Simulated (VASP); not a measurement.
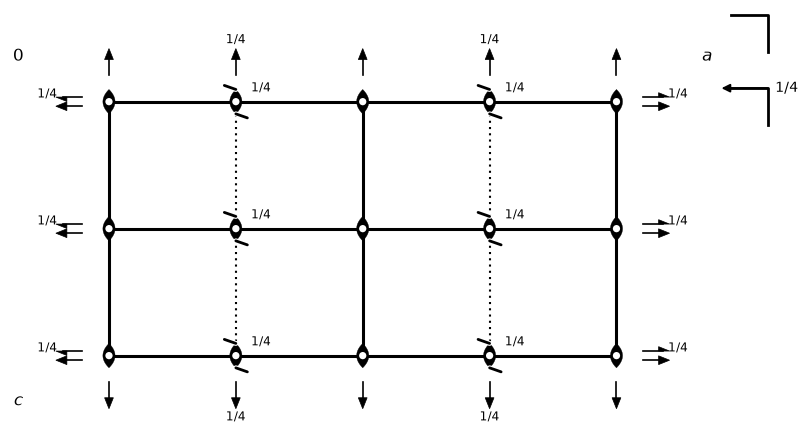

Symmetry elements of a space group, projected down b, computed from the operations of a computed or model structure of composition Mn2SnS4.

Graphical symbols as in the International Tables (origin upper left, heights as fractions; handed screw axes are marked by their printed symbols).

> Which space group is it?

Cmmm, No. 65; C-centred orthorhombic, point group mmm, 16 general positions a cell.

> List the elements shown.

2₁ axes along b at (0, 1/4), (0, 3/4), (1/2, 1/4), (1/2, 3/4); 2 axes along b at (0, 0), (0, 1/2), (1/2, 0), (1/2, 1/2); inversion centres at (0, 0), (0, 1/4; b height 1/4), (0, 1/2), (0, 3/4; b height 1/4), (1/2, 0), (1/2, 1/4; b height 1/4), (1/2, 1/2), (1/2, 3/4; b height 1/4); mirror planes normal to c, at z = 0, 1/2; mirror planes normal to a, at x = 0, 1/2; b glide planes normal to a, at x = 1/4, 3/4; a mirror plane normal to b at height 0; an a glide plane normal to b at height 1/4; 2 axes along a at height 0; 2 axes along c at heights 0, 1/4; 2₁ axes along a at height 1/4. Heights repeat every half period; positions are (c, a) fractions, modulo 1.

The PBE single point behind this (7 atoms in its input) needed 5.7 min on one MPI rank of Intel Xeon 6975P-C (Granite Rapids). Command: `mpirun -np 1 vasp_std > vasp.out`. The host was shared with other jobs.
